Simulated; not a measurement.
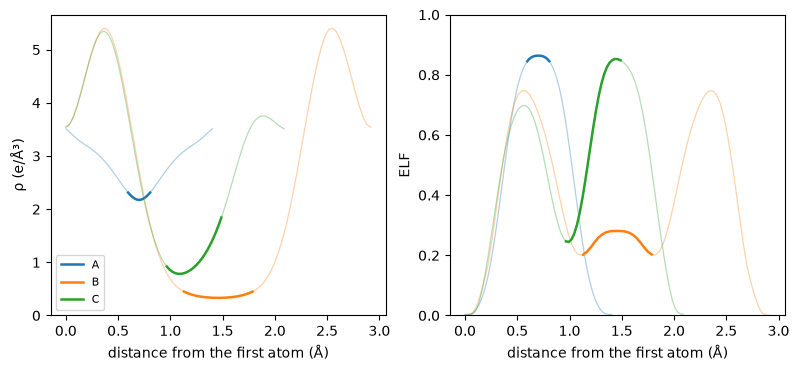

The picture shows: WN$_{2}$. Valence pseudo-density and electron localisation function along straight lines between neighbouring atoms. Thin, pale parts lie inside the atomic spheres.

Space group P6₃/mmc; a cell that goes back to a database of computed crystals (as listed there, or changed since), not necessarily the ambient phase; started from the database structure prototype, which need not be the ambient phase; computed pressure about 6 GPa in this cell.

These are results of an electronic-structure code, DFT, PBE, plane waves, PAW, not measurements.

Core electrons are frozen (PAW), and the valence fields are smoothed inside the atomic spheres.

Question: Which curve belongs to which contact (N–N, W–N and W–W)? The first atom named is at distance zero.

Answer: Curve A: N–N (1.40 Å): the density is about 2.2 e/Å³ at the midpoint; the ELF peaks at about 0.85 between the atoms, as expected for localised, covalent bonding. Curve B: W–W (2.92 Å): ρ at the midpoint is about 0.33 e/Å³; the ELF is about 0.30 at the midpoint: no shared electron pair shows on this line. Curve C: W–N (2.09 Å): ρ is about 0.8 e/Å³ halfway; the ELF peaks at about 0.85 in the valence shell of N, 0.7 Å from its nucleus, and is about 0.25 at the midpoint.

Run time: the PBE single point behind this (6 atoms in its input) took 2.9 s of wall time on 4 threads of Arm Neoverse V1, with a peak memory of 0.39 GiB. The command was `dft run input.yaml --threads 4 --pin off --max-ram 4608MiB --backend cpu --events-out ev --progress --plain --runs-dir out`. The host was shared with other jobs. The program was a development build.
